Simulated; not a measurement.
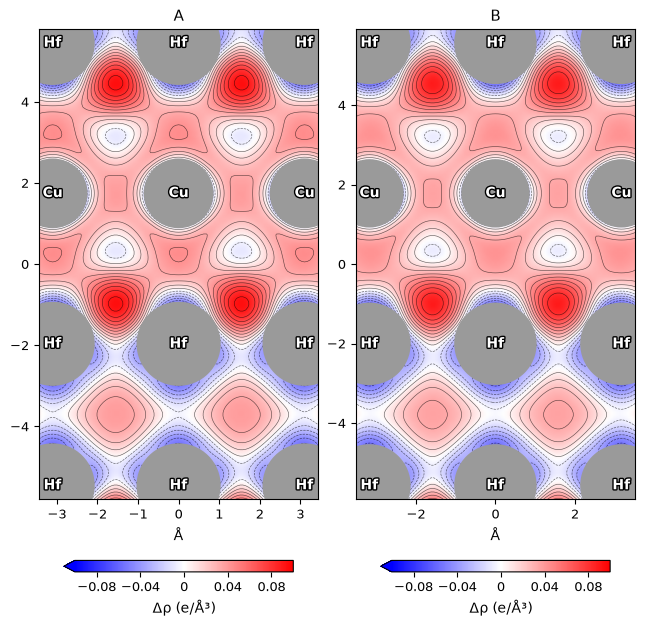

Hf₂Cu: deformation density on the (100) plane of the conventional cell at two volumes, with the same fractional coordinates and one colour scale. Grey discs cover the cores. Panel A has 94 % of the volume of panel B.

Space group I4/mmm; not relaxed (largest force 0.7 eV/Å).

These are results of DFT PBE, scalar-relativistic, plane waves, PAW, not measurements.

What changes between the database cell and the scaled one?

From B to A, Cu–Cu goes from 3.17 to 3.10 Å, and Δρ at its midpoint from +0.036 to +0.038 e/Å³. The pressure is 2 GPa in B and 11 GPa in A. The rearranged charge is 0.26 e an atom in B and 0.25 e in A. The scaled cell isn't relaxed: forces reach 1.0 eV/Å.

Run times: 82 s (base cell) and 75 s (scaled cell), on 1 thread of Arm Neoverse N1, on a shared host.
